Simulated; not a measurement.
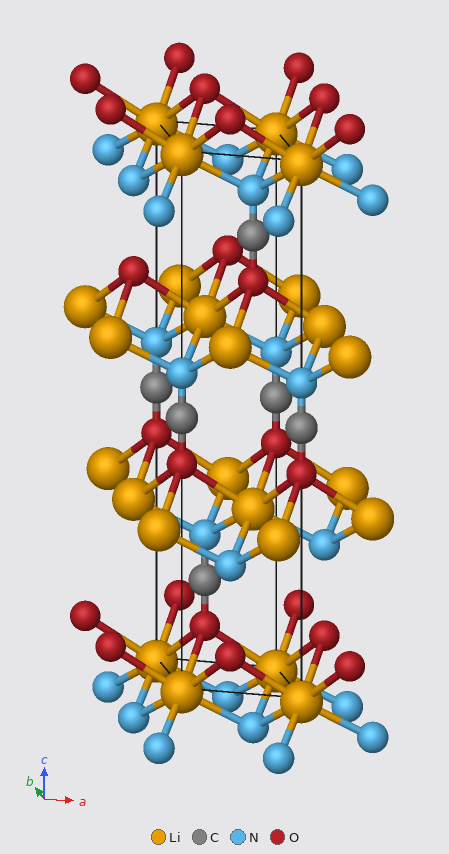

View slightly off an axis, drawn as a ball-and-stick model. Lines trace the edges of the conventional unit cell. Bonds that leave the box are completed with the atoms at their other ends.

LiCNO, space group R3m (No. 160), a = 3.24 Å, b = 3.24 Å, c = 14.25 Å, α = 90.00°, β = 90.00°, γ = 120.00°.

Calculation details: DFT, PBEsol, plane waves, PAW; E_cut = 420 eV, k-points about 0.29 Å⁻¹ apart, no spin polarisation.

> Is the electronic structure metallic or gapped?

An insulator at this level, with a gap of 4.69 eV, indirect; the smallest direct gap is 4.84 eV.

> How strongly do the electrons screen (ε∞)?

ε∞ averages 2.6.

Starting structure: a structure listed in the Materials Project. Earlier steps of the study may have refined or changed the cell and positions. It went into a calculation with the program.

Time and hardware: the PBEsol phonon run behind this took 1.9 min on 2 threads of Arm Neoverse N1, with a peak memory of 0.65 GiB. The host was shared, so the time is rough. The program was a development build.
